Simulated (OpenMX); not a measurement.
ZrN

Input

```
from ase.io import read
from ase.calculators.openmx import OpenMX

atoms = read('ZrN.xyz')

def calculator():
    omx = OpenMX(
        label='ZrN',
        command='openmx',
        nohup=True,
        xc='LDA',
        kpts=(11, 11, 11),
        system_currentdirectory='./',
        data_path='./DFT_DATA13',
        level_of_fileout=1,
        definition_of_atomic_species=[['Zr', 'Zr7.0-s3p2d2', 'Zr_CA13'], ['N', 'N6.0-s2p2d1', 'N_CA13']],
        atoms_speciesandcoordinates_unit='Ang',
        atoms_speciesandcoordinates=[['1', 'Zr', '0', '0', '0', 6.0, 6.0], ['2', 'N', '0', '0', '0', 2.5, 2.5]],
        scf_spinpolarization='off',
        scf_electronictemperature=580.226,
        scf_energycutoff=400.0,
        scf_maxiter=100,
        scf_eigenvaluesolver='band',
        scf_mixing_type='rmm-diisk',
        scf_init_mixing_weight=0.05,
        scf_min_mixing_weight=0.001,
        scf_max_mixing_weight=0.3,
        scf_mixing_history=25,
        scf_mixing_startpulay=8,
        scf_criterion=1e-08,
        band_dispersion=True,
        band_nkpath=7,
        band_kpath=[['8', '0.000000', '0.000000', '0.500000', '0.000000', '0.000000', '0.000000', 'X', 'G'], ['8', '0.000000', '0.000000', '0.000000', '-0.500000', '-0.500000', '-0.500000', 'G', 'Y'], ['9', '-0.500000', '-0.500000', '0.000000', '0.000000', '0.000000', '0.000000', 'L', 'G'], ['8', '0.000000', '0.000000', '0.000000', '0.500000', '0.000000', '0.000000', 'G', 'Z'], ['9', '0.500000', '0.000000', '0.500000', '0.000000', '0.000000', '0.000000', 'N', 'G'], ['9', '0.000000', '0.000000', '0.000000', '0.000000', '-0.500000', '-0.500000', 'G', 'M'], ['8', '0.000000', '-0.500000', '0.000000', '0.000000', '0.000000', '0.000000', 'R', 'G']],
    )
    return omx

atoms.calc = calculator()
print('stress_eV_A3', atoms.get_stress().round(8).tolist())
print('forces_eV_A', atoms.get_forces().round(6).tolist())
print('energy_eV', round(atoms.get_potential_energy(), 6))
```

Run with:

```sh
python run.py > run.log
```

Below, planes, directions and counts refer to the conventional cell (a = 3.19 Å, b = 3.23 Å, c = 3.26 Å, α = 119.28°, β = 90.03°, γ = 119.00°).

Space group P-1; changed on purpose from its base cell (cell strained at random at fixed volume); computed pressure about −8 GPa in this cell.

Level of theory: Kohn-Sham DFT of a periodic cell, LDA, OpenMX 2013 LDA set in OpenMX 3.8.5.

Q: What can the converged valence pseudo-density tell about the bonding?

A: Zr–N (2.28 Å): the density is about 0.44 e/Å³ at the midpoint.
Zr–N (2.34 Å): the density is about 0.39 e/Å³ at the midpoint.
Zr–Zr (3.23 Å): ρ is about 0.17 e/Å³ halfway.
Zr–Zr (3.31 Å): ρ is about 0.17 e/Å³ halfway.

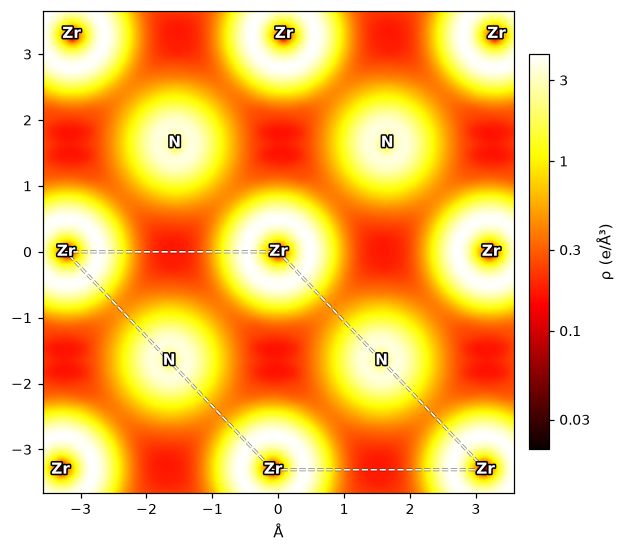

Computed valence pseudo-density on the (101̄) plane of the conventional cell. 

In a pseudopotential calculation such maps are meaningful between the atoms, not at the nuclei.

Time and hardware: the LDA band structure behind this (2 atoms in its input) took 96 s of wall time on one thread of Intel Xeon at 2.6 GHz (Ice Lake). The host was shared, so the time is rough.
